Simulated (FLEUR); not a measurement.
System: HoBi (space group Fm-3m).

Computed with FLEUR MaX-R8.1 (later development tree): all-electron LAPW DFT, collinear spins; energies at scaled volumes of the given cell, shape and fractions fixed, counted from the fit's minimum, third-order Birch-Murnaghan fit. All runs: collinear spin.

- k mesh: 7×7×7
- occupations: Fermi–Dirac
- smearing width: 0.05 eV
- potentials: all electron

What does the calculation give for the energy against volume, with one curve for each functional? The cases: LDA; AM05.

The fitted equilibrium volumes, smallest first, are LDA 29.635, AM05 31.187 Å³/atom. The fitted bulk moduli, smallest first, are AM05 44.7, LDA 52.5 GPa.

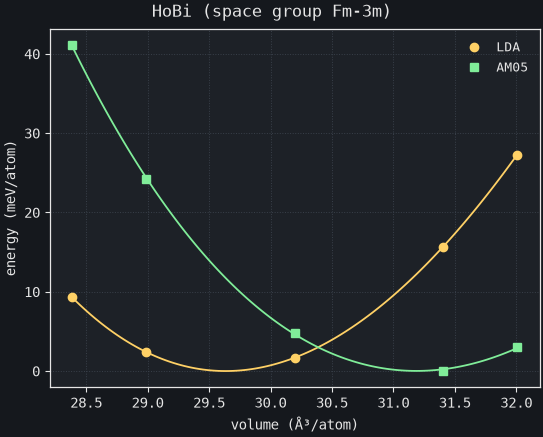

Caveats: may lie on a higher state; spin-orbit coupling left out, heavy elements.
